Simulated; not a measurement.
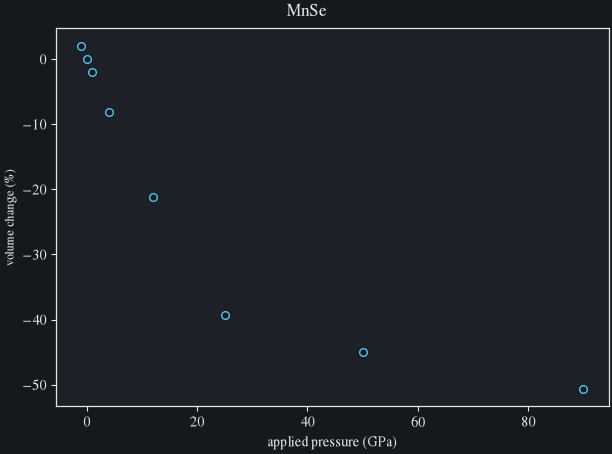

The picture above shows the volume change against applied pressure for MnSe, space group F-43m (No. 216).

The given structure:
```
CELL_PARAMETERS angstrom
0.00000 2.96690 2.96690
2.96690 0.00000 2.96690
2.96690 2.96690 0.00000
ATOMIC_POSITIONS crystal
Mn 0.00000 0.00000 0.00000
Se 0.75000 0.75000 0.75000
```

Computed with an electronic-structure code: volume, enthalpy and cell of a crystal along a series of hydrostatic pressures at zero temperature, keeping its symmetry; changes are against the given cell; the k mesh follows the cell and the gap; plane waves with PAW datasets, Γ-centred k mesh; energies extrapolated to zero smearing. Level: PBE, collinear spin.

```csv
setting,value
wave cutoff,420 eV
occupations,Gaussian
k mesh at zero pressure,12×12×12
smearing width at zero pressure,0.1 eV
```

From this curve and the settings, what does the calculation give for the change of a, cell moment and enthalpy change at the same points?

The change of a falls from 0.68 % at applied pressure −1 GPa to −20.99 % at 90 GPa. The cell moment falls from 4.99 μB at applied pressure −1 GPa to 0.00 μB at 90 GPa; the moment is lost at 25 GPa, 50 GPa and 90 GPa. The enthalpy change rises from −0.17 eV/atom at applied pressure −1 GPa to 8.90 eV/atom at 90 GPa.

```
applied pressure (GPa)  change of a (%)  cell moment (μB)  enthalpy change (eV/atom)
                    -1             0.68              4.99                      -0.17
                     0             0.00              4.98                       0.00
                     1            -0.66              4.97                       0.16
                     4            -2.76              4.85                       0.63
                    12            -7.62              4.21                       1.73
                    25           -15.31              0.00                       3.16
                    50           -18.05              0.00                       5.51
                    90           -20.99              0.00                       8.90
```

Keep in mind: a crossing between the sampled k points may be missed; another magnetic order may lie lower; far from the equilibrium volume; starting moments lost.

Run times: 8 timed runs behind this (inputs of 2 atoms) took 49 s to 5.3 min of wall time each (median 79 s), on 1 to 2 threads of AMD EPYC 7R43 (Zen 3), where recorded. Among them: PBE cell relaxation, 49 s on 2 threads. Some hosts were shared, and the program was a development build.
